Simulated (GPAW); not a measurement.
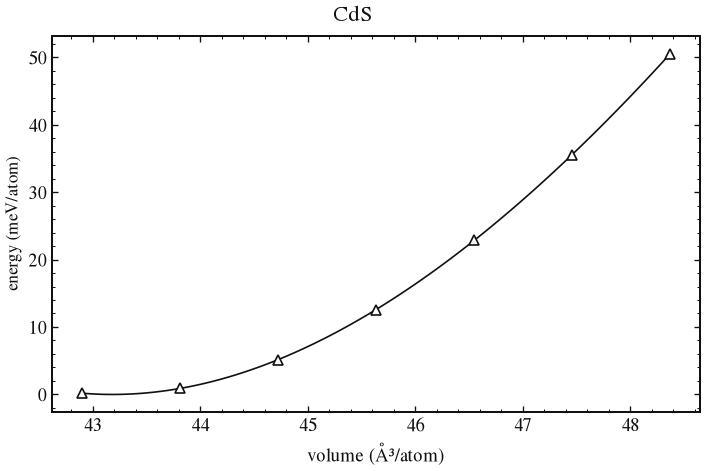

The plot gives the computed energy against volume for CdS, space group P3m1 (No. 156).

Starting cell:
```
CELL_PARAMETERS angstrom
4.26117 0.00000 0.00000
-2.13058 3.69028 0.00000
0.00000 0.00000 5.80417
ATOMIC_POSITIONS crystal
Cd 0.00000 0.00000 0.44269
S 0.66667 0.33333 0.43431
```

Method: PAW DFT in plane waves, on a grid or in atomic orbitals, no spin polarisation; energies at scaled volumes of the given cell, shape and fractions fixed, counted from the fit's minimum, third-order Birch-Murnaghan fit (GPAW 26.7.0). Level: PBEsol.

- k mesh: 6×6×4
- occupations: Fermi–Dirac
- smearing width: 0.05 eV
- potentials: PAW data sets made by gpaw setup for the functional
- wave cutoff: 600 eV
- program settings: basis pw

From this curve and the settings, what does the calculation give for the pressure at the same points?

The pressure falls from 0.19 GPa at volume 42.90 Å³/atom to −2.83 GPa at 48.37 Å³/atom, and changes sign near 43.16 Å³/atom.

```json
{"volume (Å³/atom)": "42.90", "pressure (GPa)": "0.19"}
{"volume (Å³/atom)": "43.81", "pressure (GPa)": "-0.47"}
{"volume (Å³/atom)": "44.72", "pressure (GPa)": "-1.06"}
{"volume (Å³/atom)": "45.64", "pressure (GPa)": "-1.59"}
{"volume (Å³/atom)": "46.55", "pressure (GPa)": "-2.05"}
{"volume (Å³/atom)": "47.46", "pressure (GPa)": "-2.47"}
{"volume (Å³/atom)": "48.37", "pressure (GPa)": "-2.83"}
```

Limits of the calculation: the atomic fractions, and in a volume scan the shape, are frozen while scaling, which makes layered, chain and framework solids too stiff.

The PBEsol equation of state behind this (2 atoms in its input) took 2.1 min (wall time) on one thread of Arm Neoverse V2. The host was shared with other jobs.
